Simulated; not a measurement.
The structure in question:

```
In As
1.0
     4.39035    0.00000    0.00000
     0.00000    4.39035    0.00000
     0.00000    0.00000    5.94762
In As
2 2
Direct
  0.00000 0.50000 0.75000
  0.50000 0.00000 0.25000
  0.00000 0.00000 0.00000
  0.50000 0.50000 0.50000
```

**Before looking at a picture, describe the arrangement of atoms.**

The material is InAs. Symmetry: I-4m2 (No. 119), body-centred tetragonal lattice. The cell has 4 atoms, namely 2 In, 2 As. Each In atom has four As in a tetrahedral arrangement at 2.65 Å around it. Each As atom has four In in a tetrahedral arrangement at 2.65 Å around it. The bonds build a three-dimensional framework.

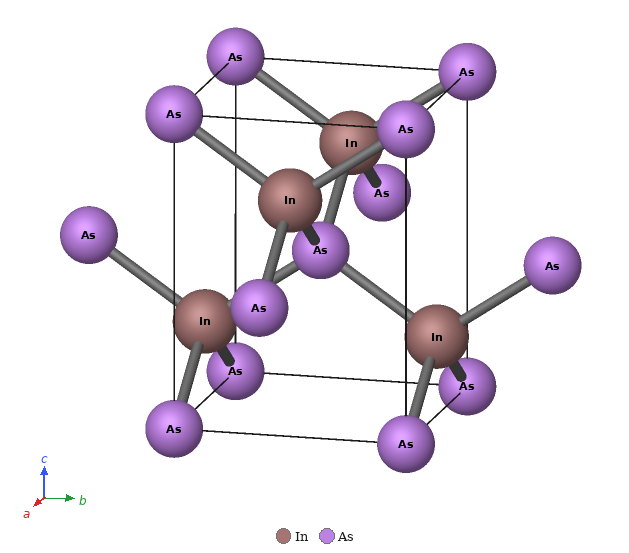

Structure drawing (ball-and-stick), viewed slightly off an axis. The frame is the conventional unit cell; atoms at its boundary are shown with their periodic copies. Some atoms of the next cells are drawn as well. Colours: indium brown, arsenic purple.

The model was built from a structure listed in the Materials Project. Later steps of the study changed the cell or its atoms. The program was used for an electronic-structure calculation on it.

The run behind this (4 atoms in its input, 3 SCF iterations) needed 63 s on one thread of Intel Xeon Platinum 8488C (Sapphire Rapids), with a peak memory of 0.75 GiB. Command: `dft run input.yaml --threads 1 --pin off --max-ram 2560MiB --backend cpu --events-out ev --progress --plain --runs-dir out`. The host was shared, and the program was a development build.
